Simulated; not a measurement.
**Mo12HI (slab): density, localisation and related maps**

Input

```
crystal:
  lattice:
    - [5.4216946106, 0.0, 0.0]
    - [-1.8072315369, 5.1116226996, 0.0]
    - [0.0, 0.0, 22.5151951124]
  atoms:
    - { symbol: Mo, position: [0.25, 0.25, 0.3553155973] }
    - { symbol: Mo, position: [0.25, 0.75, 0.3553155973] }
    - { symbol: Mo, position: [0.75, 0.25, 0.3553155973] }
    - { symbol: Mo, position: [0.75, 0.75, 0.3553155973] }
    - { symbol: Mo, position: [0.5, 0.5, 0.4505337635] }
    - { symbol: Mo, position: [0.5, 0.0, 0.4505337635] }
    - { symbol: Mo, position: [0.0, 0.5, 0.4505337635] }
    - { symbol: Mo, position: [0.0, 0.0, 0.4505337635] }
    - { symbol: Mo, position: [0.75, 0.75, 0.5457457712] }
    - { symbol: Mo, position: [0.75, 0.25, 0.5457457712] }
    - { symbol: Mo, position: [0.25, 0.75, 0.5457457712] }
    - { symbol: Mo, position: [0.25, 0.25, 0.5457457712] }
    - { symbol: I, position: [0.2539494933, 0.5691566696, 0.7060108714] }
    - { symbol: H, position: [0.25, 0.25, 0.702084634] }
basis:
  ecutwfc: 420
kpoints:
  mp_grid: { grid: [4, 4, 1] }
hamiltonian:
  xc: pbe
  dispersion: d3bj
scf:
  occupations: { method: gaussian, width: 0.1 }
output:
  forces: true
  eigenvalues: true
  write_density: true
  write_potential: true
  elf: true
  volumetric_format: npy
relax:
  adjacent_minimum: "off"
  f_tol: 0.04
  max_steps: 100
  constraints: [{ sites: [0, 1, 2, 3] }]
efield:
  axis: 3
  dipole_correction: true
  ramp_width: 0.04
```

Command:

```sh
dft run input.yaml --threads 4 --pin off --max-ram 12288MiB --backend cpu --events-out ev --progress --plain --runs-dir out
```

The fields are those of the relaxed geometry.

Computed without spin polarisation.

Theory: DFT PBE+D3(BJ), scalar-relativistic, plane waves, PAW.

The density is the valence pseudo-density of a PAW calculation; it isn't the true density close to the nuclei.

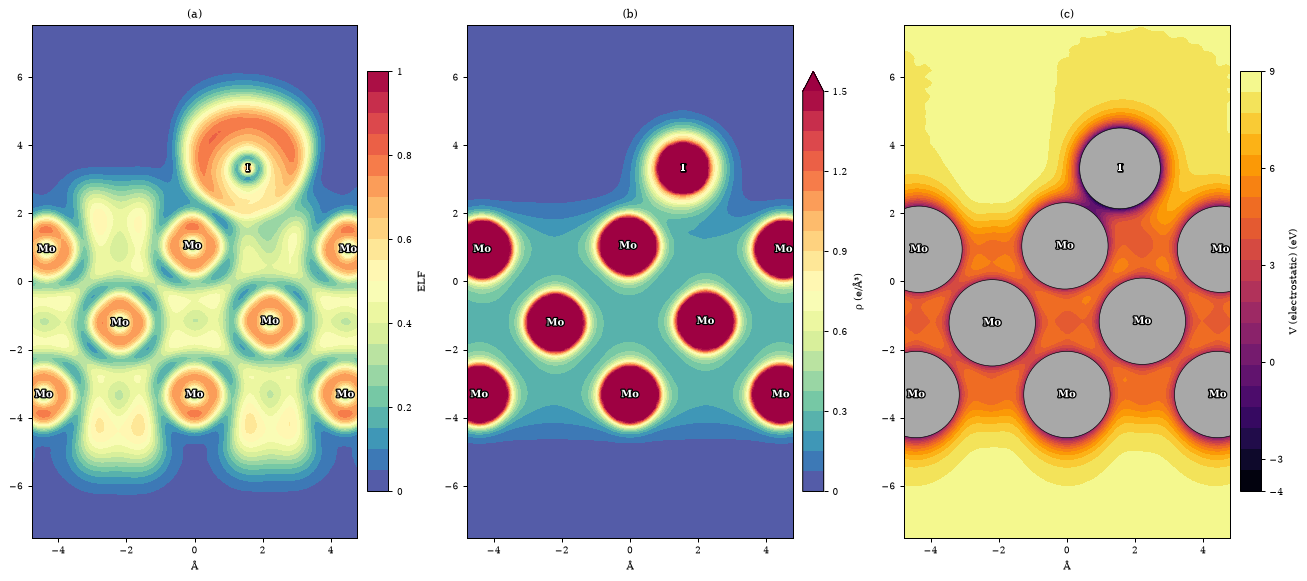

Figure 1. (a) ELF; (b) valence electron density; (c) electrostatic potential energy of an electron on the (110) plane of the calculation cell, a cut from vacuum to vacuum. Grey discs cover the atomic cores in the potential map.

Q: What does the map show?

A: Atoms in the plane: Mo and I. Mo–I (2.79 Å): ρ is about 0.37 e/Å³ halfway; the ELF is about 0.40 at the midpoint. The density dies away to nearly zero in the vacuum. The features right at Mo lie inside the PAW spheres, where the map follows smoothed inner orbitals and isn't to be read closely.

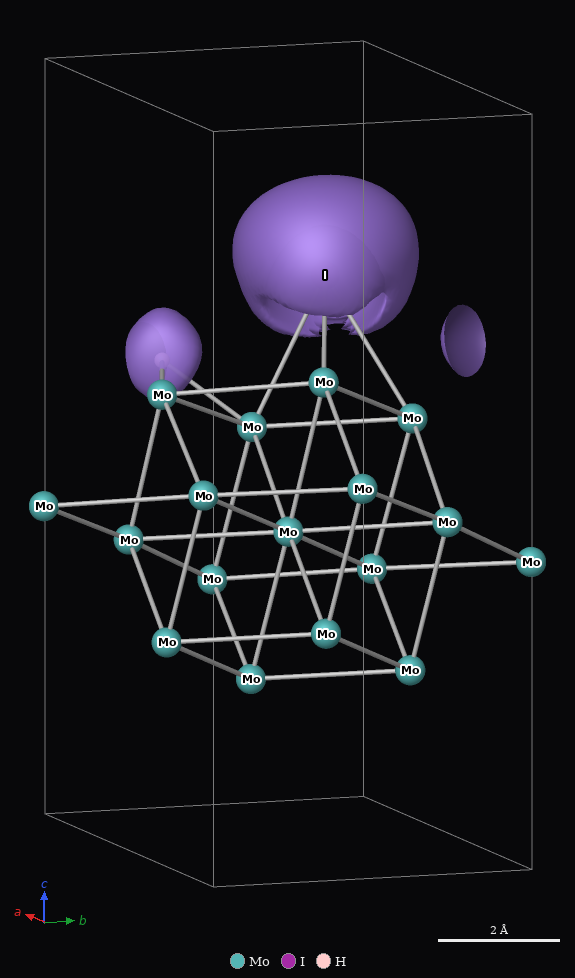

Figure 2. Isosurface of the electron localisation function at 0.65 (purple), seen at an oblique angle. Core shells and regions of very low density are left out. Sticks mark near contacts.

Q: Identify the bonds, lone pairs and shells in this picture.

A: The surface consists of one region around a hydrogen nucleus and one region wrapped around I (its valence shell), counted in one cell of 14 atoms. Counts are for one cell; the picture repeats the cell along the surface. Along the contacts the grid gives the following. Mo–H (1.89 Å): the ELF climbs to about 1 towards the hydrogen. Mo–Mo (2.59 Å): the ELF is about 0.35 at the midpoint.

Q: Does the calculation give a band gap?

A: It has no gap at the Fermi level in this calculation.

Cost: the PBE+D3(BJ) relaxation behind this (14 atoms in its input) needed 3.6 min of wall time on 4 threads of AMD EPYC 9R45 (Zen 5), with a peak memory of 1.9 GiB. The host was shared, and the program was a development build.
